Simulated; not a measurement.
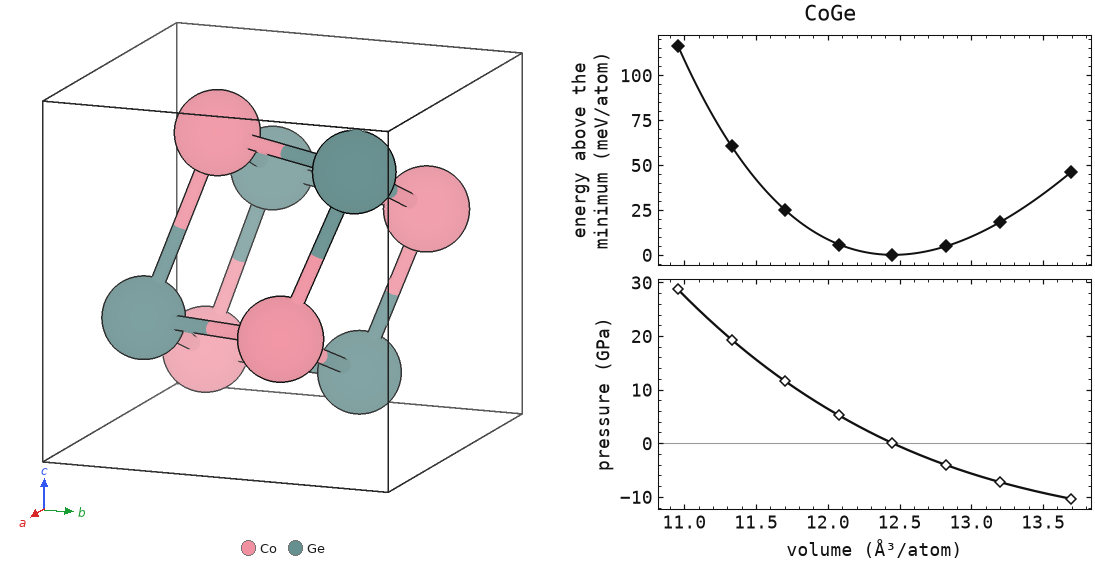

The figure shows the energy above the minimum and pressure against volume for CoGe, space group P2_13 (No. 198). The conventional cell is drawn beside the plot.

The given structure:
```yaml
crystal:
  lattice:
    - [4.63532, 0.00000, 0.00000]
    - [0.00000, 4.63532, 0.00000]
    - [0.00000, 0.00000, 4.63532]
  atoms:
    - { symbol: Co, position: [0.13579, 0.13579, 0.13579] }
    - { symbol: Co, position: [0.36421, 0.86421, 0.63579] }
    - { symbol: Co, position: [0.63579, 0.36421, 0.86421] }
    - { symbol: Co, position: [0.86421, 0.63579, 0.36421] }
    - { symbol: Ge, position: [0.83942, 0.83942, 0.83942] }
    - { symbol: Ge, position: [0.66058, 0.16058, 0.33942] }
    - { symbol: Ge, position: [0.33942, 0.66058, 0.16058] }
    - { symbol: Ge, position: [0.16058, 0.33942, 0.66058] }
```

Calculation: third-order Birch-Murnaghan fit to density functional energies at scaled volumes of the given relaxed cell, shape and atoms relaxed at each volume (as far as symmetry leaves them free); energies count from the fitted minimum; plane waves with PAW datasets, Γ-centred k mesh. Level: PBE, no spin polarisation.

| setting | value |
| --- | --- |
| wave cutoff | 420 eV |
| k mesh | 8×8×8 |
| occupations | Gaussian |
| smearing width | 0.1 eV |

Give the fitted equation-of-state parameters.

Answer. A third-order Birch–Murnaghan fit gives V0 = 12.45 Å³/atom, B0 = 151 GPa and B′ = 6.4.

What does the pressure do across the range?

Answer. It falls from 28.70 GPa at volume 10.955 Å³/atom to −10.36 GPa at 13.694 Å³/atom, and changes sign near 12.45 Å³/atom.

Note: no spin polarisation, a magnetic state may lie lower.

Wall time of the runs with 8 atoms in the input, where recorded: PBE relaxation (7 runs), 39 s to 1.7 min each; PBE cell relaxation, 97 s. They ran on 2 threads of Arm Neoverse V2. Launch command: `dft run input.yaml --threads 2 --pin off --max-ram 5120MiB --backend cpu --events-out ev --progress --plain --runs-dir out`. The times give a sense of scale, and aren't a controlled comparison. The hosts were shared, so the times are rough. The program was a development build.
